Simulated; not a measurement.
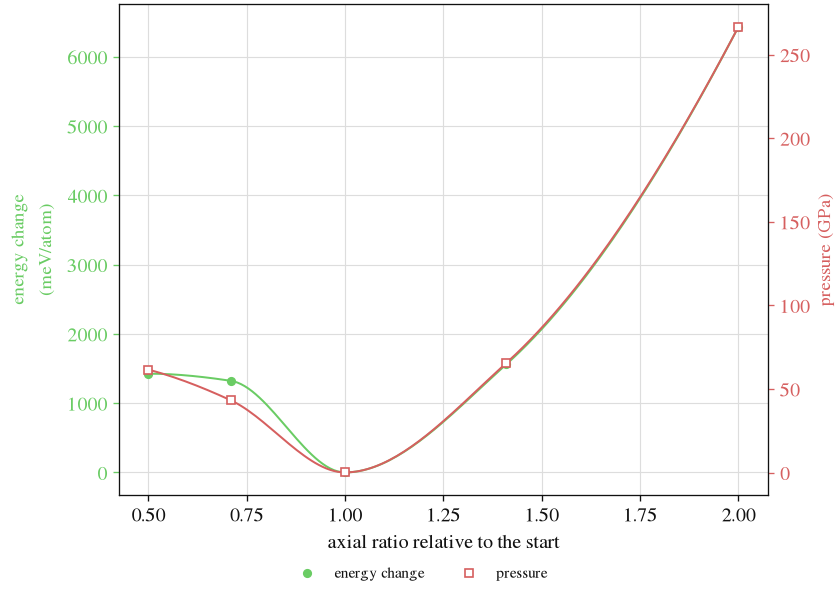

The picture above shows the energy change and pressure against relative axial ratio for Ir, space group Fm-3m (No. 225).

Structure:
```xyz
1
Lattice="0.0000 1.9221 1.9221 1.9221 0.0000 1.9221 1.9221 1.9221 0.0000" Properties=species:S:1:pos:R:3 pbc="T T T"
Ir    0.0000    0.0000    0.0000
```

How it was computed, with an electronic-structure code: deformation of a crystal at fixed volume, lengths along the axis scaled against those across it, fractional coordinates fixed, by plane-wave density functional theory with PAW datasets, free energies less that of the undisturbed cell, pressure positive in compression; scalar-relativistic. Level: r2SCAN, no spin polarisation.

```json
{"setting": "wave cutoff", "value": "500 eV"}
{"setting": "k mesh", "value": "30×30×30"}
{"setting": "occupations", "value": "Gaussian"}
{"setting": "smearing width", "value": "0.15 eV"}
{"setting": "k shift", "value": "(0, 0, 0) (mesh steps)"}
{"setting": "start", "value": "relaxed"}
{"setting": "path", "value": "trigonal"}
{"setting": "axis direction", "value": "(0.5774, 0.5774, 0.5774) (Cartesian unit vector)"}
```

Q: Where does the curve of the energy change have its lowest point?

A: The lowest computed point is at relative axial ratio 1.00 (0 meV/atom).

Q: Read off the course of the pressure.

A: It goes from 62 GPa at relative axial ratio 0.50 to 267 GPa at 2.00, not monotonically, with a low of 0 GPa at 1.00.

Time and hardware: 5 of the runs behind this (r2SCAN single point) took 20 s to 1.8 min of wall time each (median 57 s), on one thread of Arm Neoverse V1. Launch command: `dft run input.yaml --threads 1 --pin off --max-ram 2560MiB --backend cpu --events-out ev --progress --plain --runs-dir out`. The hosts were shared, and the program was a development build.
